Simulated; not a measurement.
## A series of single points on I

System: I (1 atom in the cell).
Method: Kohn-Sham DFT of a periodic cell, PBE, all-electron LAPW, scalar-relativistic, no spin polarisation.

The 7 runs differ only in the geometry, by an even scaling of the cell at fixed fractional positions. The structure derives from a Materials Project entry.

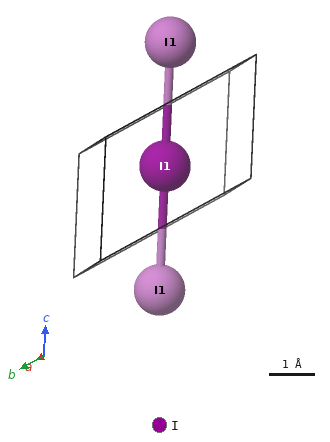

Figure 1. The structure of run 4 (ball-and-stick view of the cell of the calculation, seen at an oblique angle; neighbours outside the cell are drawn fainter; atoms are numbered from 1 in the order of the input).

**Input of run 4**
```yaml
crystal:
  lattice:
    - [2.5383465792, -3.7066249365, 0.0]
    - [2.5383465792, 3.7066249365, 0.0]
    - [-1.620874837, 0.0, 2.3810977968]
  atoms:
    - { symbol: I, position: [0.5, 0.5, 0.5] }
kpoints:
  mp_grid: { grid: [7, 7, 11] }
scf:
  occupations: { method: fermi_dirac, width: 0.05 }
hamiltonian:
  xc: pbe
  pseudopotentials: { kind: all_electron, lapw: { basis_error: 0.0005 } }
output:
  forces: true
  stress: true
  eigenvalues: true
```

Command:
```bash
dft run input.yaml --threads 1 --pin off --max-ram 3072MiB --backend cpu --events-out ev --progress --plain --runs-dir out
```

Lattice vectors (Å) and fractional positions of run 4:
```
   2.538347   -3.706625    0.000000
   2.538347    3.706625    0.000000
  -1.620875    0.000000    2.381098
I   0.500000  0.500000  0.500000
```

Run 3 differs from it as follows:
```diff
-    - [2.5383465792, -3.7066249365, 0.0]
-    - [2.5383465792, 3.7066249365, 0.0]
-    - [-1.620874837, 0.0, 2.3810977968]
+    - [2.5213101828, -3.6817475095, 0.0]
+    - [2.5213101828, 3.6817475095, 0.0]
+    - [-1.6099961546, 0.0, 2.3651167932]
```

**Results, with one run withheld**

```tsv
run	volume per atom (Å³)	free energy per atom, from the lowest run given (meV)	pressure (GPa)
1	42.118	41.08	2.89
2	43.014	26.82	2.23
3	43.910	?	?
4	44.806	8.25	1.14
5	45.702	3.20	0.68
6	46.598	0.54	0.28
7	47.494	0.00	−0.07
```

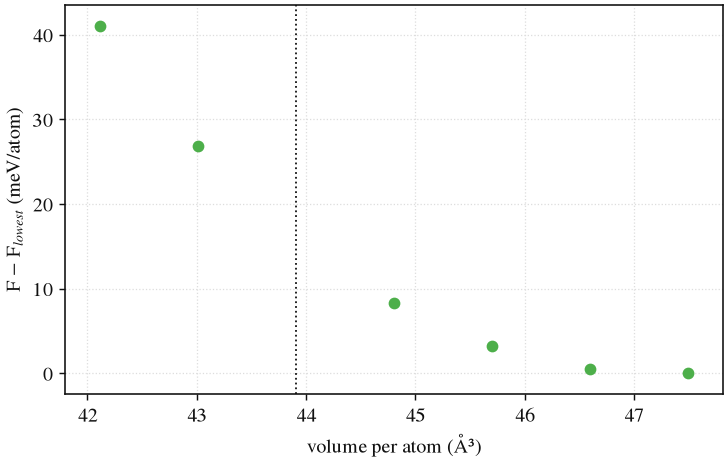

Figure 2. Free energy per atom of the runs given; the dotted line marks run 3.

Fit the runs given and predict run 3.

A cubic polynomial in V^(−2/3) (the Birch–Murnaghan form), fitted to the 6 runs given, misses them by under 0.01 meV per atom. With x = V^(−2/3) − 0.07917 Å⁻², it reads F = 7.6617 + 5786 x + 1.1112e+06 x² + 9.6765e+06 x³ (meV per atom). At run 3 it gives 16.01 meV per atom, and the run itself gives 16.01. The slope of the fit gives a pressure −dF/dV of 1.65 GPa there, and the run prints 1.65 GPa. The fit has its minimum at 47.288 Å³ per atom, where V d²F/dV² gives 18.2 GPa. Cell shape and fractional positions are held, so this is the stiffness under even scaling; the relaxed bulk modulus wasn't computed and can be far lower in a crystal of layers, chains or molecules like this one.

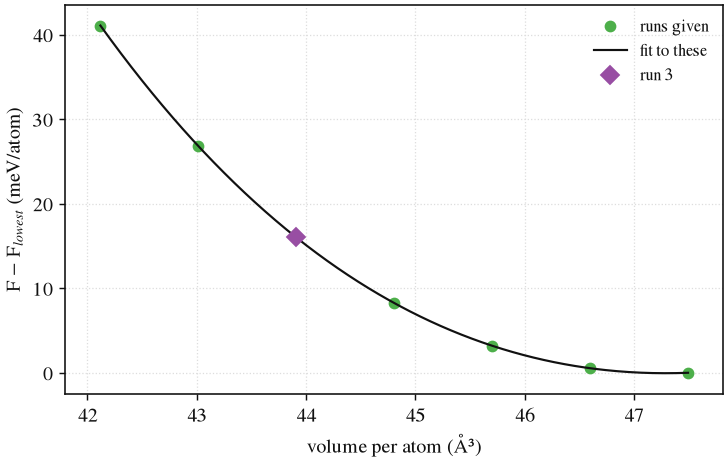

Figure 3. The fit and the withheld run.

**Output, shortened to warnings, some set-up lines, iterations and results (run 3)**
```
Basis set: ecut = 248.38753016874844 eV, 399 PW (Γ), exchange–correlation at level 2
Symmetry: 4 space group operations
k-points: 156 of 539
Initial density: superposition of atomic densities (chi_scale 0.1, normalization cell)
[...]
SCF iter   1: F=—  HF=-193641.822578 eV  |F-HF|=—  |Δ(HF+E_count)|=         —  Δρ=1.36e-2  dr2=1.17e-1  ethr=4.75e-4  ⟨swp⟩=2.7  Hψ=17486  notcnv=0
SCF iter   2: F=—  HF=-193641.772014 eV  |F-HF|=—  |Δ(HF+E_count)|=   5.06e-2  Δρ=8.31e-3  dr2=4.82e-2  ethr=4.70e-4  ⟨swp⟩=2.1  Hψ=7969  notcnv=0
SCF iter   3: F=—  HF=-193641.748644 eV  |F-HF|=—  |Δ(HF+E_count)|=   2.34e-2  Δρ=6.77e-4  dr2=1.70e-4  ethr=6.82e-7  ⟨swp⟩=2.3  Hψ=13724  notcnv=0
SCF iter   4: F=—  HF=-193641.749551 eV  |F-HF|=—  |Δ(HF+E_count)|=         —  Δρ=1.64e-4  dr2=1.66e-5  ethr=6.80e-7  ⟨swp⟩=3.0  Hψ=7712  notcnv=0
SCF iter   5: F=—  HF=-193641.749525 eV  |F-HF|=—  |Δ(HF+E_count)|=   2.59e-5  Δρ=5.70e-5  dr2=1.71e-6  ethr=6.64e-8  ⟨swp⟩=2.6  Hψ=7399  notcnv=0
SCF iter   6: F=—  HF=-193641.749525 eV  |F-HF|=—  |Δ(HF+E_count)|=   2.91e-7  Δρ=1.14e-5  dr2=1.12e-7  ethr=6.83e-9  ⟨swp⟩=3.0  Hψ=7709  notcnv=0
SCF iter   7: F=-193641.749525 eV  HF=-193641.749525 eV  |F-HF|=1.37e-8  |Δ(HF+E_count)|=   2.30e-7  Δρ=4.70e-6  dr2=1.35e-8  ethr=4.50e-10  ⟨swp⟩=2.0  Hψ=7294  notcnv=0
SCF 1 converged in 7 iterations: F = -193641.749525 eV  dr2 = 1.35e-8
SCF converged after 7 iterations
Free energy (F): -193641.749525 eV
Harris-Foulkes:  -193641.749525 eV  (|F-HF|=1.37e-8)
Internal energy: -193641.745043 eV  (E = F + TS)
E sigma→0 (E₀):  -193641.747284 eV
Entropy (-TS):   -0.004482 eV (-4.482 meV/atom)
Fermi energy:    6.138333 eV
--- Per-component energies (eV) ---
  E_band       = -1413.122562
  E_kinetic    = 204944.922330
  E_xc         = -4939.974808
  E_electrostatic = -393646.692564  (all electrons and nuclei)
  E_smearing   = -0.004482  (= −TS)
  E_closure    = 0.000000  (closes the sum)
  E_atoms      = -193640.378522  (free atoms, spherical and without spin; not in F)
  Σ components = -193641.749525   (vs F -193641.749525, Δ=0.00e0)
  Basis errors (estimates in eV, not in F): energy 3.2e-4 per atom: plane waves 3.0e-4 (1.5e-4 summed), levels above the bands 1.4e-89, relativity 3.5e-8, radial functions 1.9e-5, core shells 2.1e-9; eigenvalues (radial functions only) 8.8e-7; not estimated: angular momenta, meshes, grids; target …
--- Forces (eV/Å), atoms counted from 1 ---
  atom   1  I      0.00000000     0.00000000    -0.00000000
  max |Σ_I F_I| component: 9.86e-32 eV/Å
--- Stress (GPa, compression-positive) ---
        1.553743       0.000000      -1.293527
        0.000000       0.900011       0.000000
       -1.293527       0.000000       2.497035
  P = ⅓ Tr σ = 1.6503 GPa (16.503 kbar)
```

Notes: The cell holds an odd number of electrons but the run has no spin polarisation, so it comes out as a metal.

Timing: 7 timed runs behind this (PBE single point) took 5.6 to 5.9 s of wall time each (median 5.6 s), on one thread of AMD EPYC 9R45 (Zen 5). The hosts were shared with other jobs. The program was a development build.
